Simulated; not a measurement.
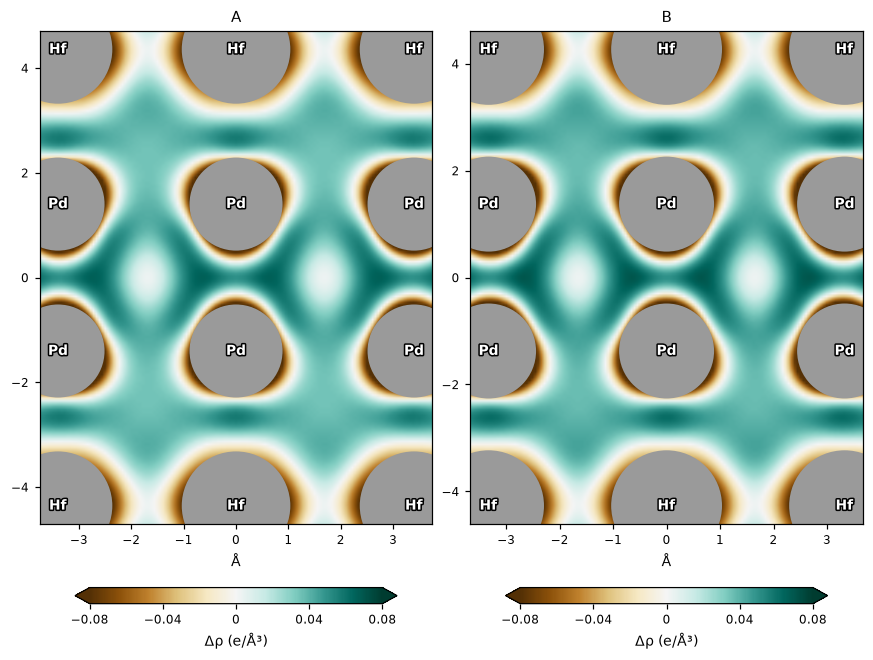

HfPd$_{2}$: deformation density on the (010) plane of the conventional cell at two volumes, with the same fractional coordinates and one colour scale. Grey discs cover the cores. Panel B has 94 % of the volume of panel A.

Space group I4/mmm. The cell comes from a database of computed structures, not from a measurement.

Level of theory: DFT PBE, scalar-relativistic, plane waves, PAW.

How do bonds, bonding charge and pressure respond to this change of volume?

From A to B, Pd–Pd goes from 2.81 to 2.75 Å, and Δρ at its midpoint stays at +0.05 e/Å³. The pressure is 4 GPa in A and 17 GPa in B. The rearranged charge is 0.38 e an atom in A and 0.38 e in B.

Run times: 44 s (base cell) and 45 s (scaled cell), on 1 thread of Arm Neoverse N1, with other jobs on the host.
